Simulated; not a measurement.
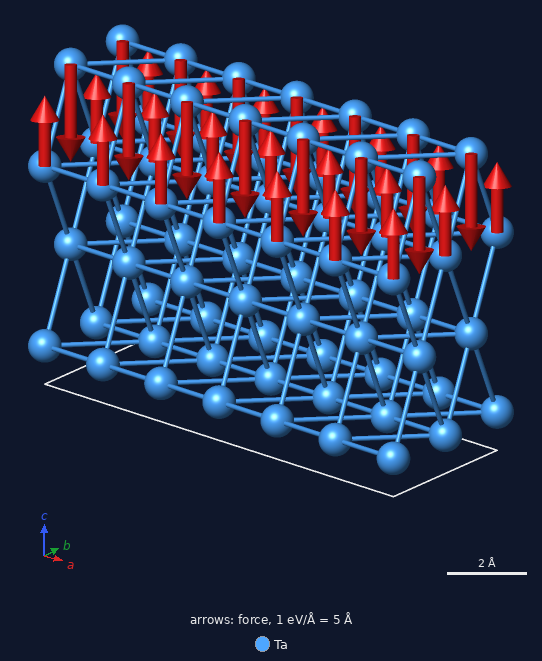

Starting geometry of a slab of composition Ta (cut from the Im-3m phase) with the computed forces as red arrows. Style: ball-and-stick. Shown: the 1 × 2 repeat of the cell, outlined in the plane, without the vacuum, slightly off an axis.

Case: flat (1 1 0) slab. 12 atoms are held fixed.

These are results of DFT PBE, scalar-relativistic, plane waves, PAW, not measurements. Set-up: plane-wave cutoff 420 eV; k-point mesh 3 × 14 × 1; occupations gaussian; smearing width 0.1 eV; no spin polarisation; dipole correction; atoms relaxed in a fixed cell; force threshold 0.02 eV/Å; at most 45 steps.

**What follows when this structure is relaxed?**

It isn't relaxed: the largest force vector, on Ta atoms, is 0.51 eV/Å. The final displacements follow the starting forces only in part (cosine between the two patterns 0.74). The largest moves, 0.12 Å, are those of Ta atoms. The cell stays as it was. Among the contacts that change: Ta–Ta 2.874 → 2.789 Å, Ta–Ta 3.319 → 3.246 Å, Ta–Ta 2.874 → 2.864 Å, Ta–Ta 3.319 → 3.310 Å. Bond angles that change, for instance: Ta–Ta–Ta 70.5° → 73.0°. The energy falls by 0.175 eV per cell of the calculation in 3 accepted moves (4 points after the start). The largest force component left free by the constraints goes from 0.51 to 0.0036 eV/Å. The line search rejected the trial step at point 1 of the run, counted from 0. Cost: 9.2 min on 4 threads of Intel(R) Xeon(R) Platinum 8375C CPU @ 2.90GHz (Ice Lake) (shared host), peak memory 5.2 GiB.
